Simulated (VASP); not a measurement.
Pt (slab)

```xyz
4
Lattice="2.7705 0.0000 0.0000 -1.3852 2.3993 0.0000 0.0000 0.0000 23.7863" Properties=species:S:1:pos:R:3 pbc="T T T"
Pt    1.3853    0.7998    8.5000
Pt    0.0000    1.5995   10.7621
Pt    0.0000    0.0000   12.9985
Pt    1.3853    0.7998   15.2656
```

These are results of Kohn-Sham DFT of a periodic cell, PBEsol, VASP PAW PBE potentials, recommended in VASP 6.6.1, not measurements.

In a PAW calculation such maps are meaningful between the atoms, not at the nuclei.

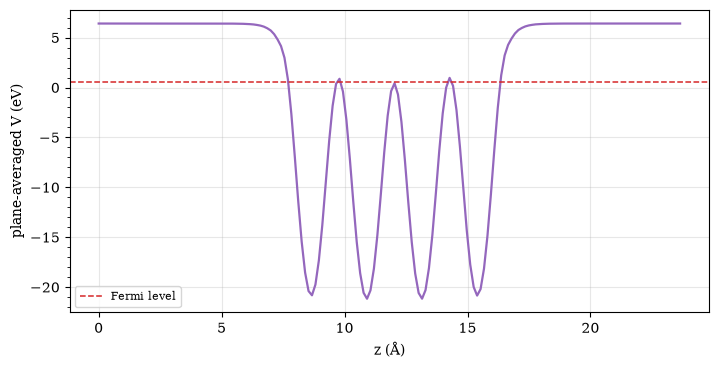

Figure 1. Plane average of the electrostatic potential (local pseudopotential plus Hartree) felt by an electron across the slab.

### How far above the Fermi level of the calculation is the vacuum level?

5.8 eV.

### What are the slab's thickness and the vacuum gap?

The outermost nuclei are 6.8 Å apart, in 4 atomic planes; the rest of the cell's height, 17.0 Å, is vacuum.

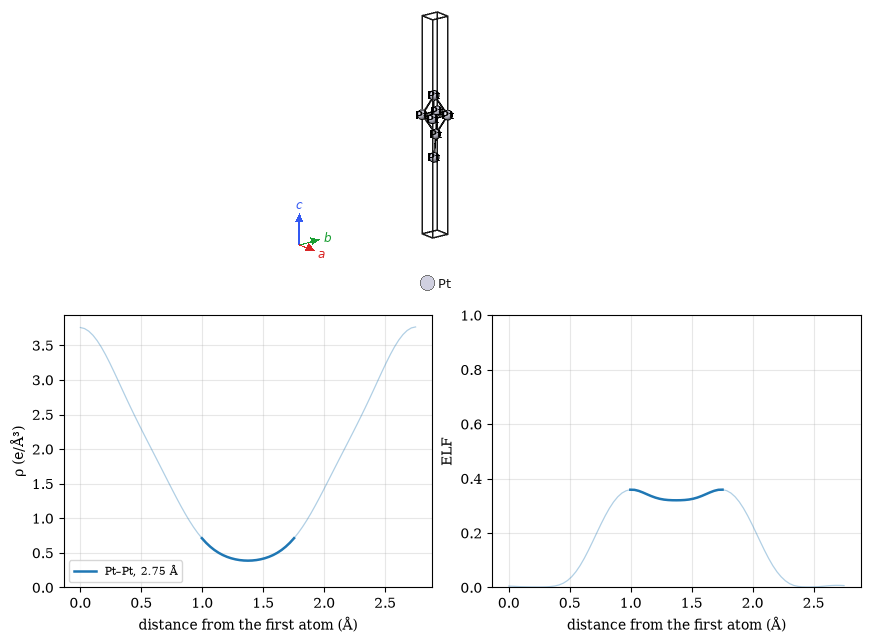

Figure 2. Valence charge density (pseudo) and ELF along straight lines between neighbouring atoms. Thin, pale parts lie inside the atomic spheres. The structure is drawn too.

### What can be read from the curves?

Pt–Pt (2.75 Å): ρ at the midpoint is about 0.39 e/Å³; the ELF is about 0.30 at the midpoint.

Timing: the PBEsol single point behind this (4 atoms in its input) needed 90 s of wall time on one MPI rank of Intel Xeon 6975P-C (Granite Rapids). The command was `mpirun -np 1 vasp_std > vasp.out`. The host was shared, so the time is rough.
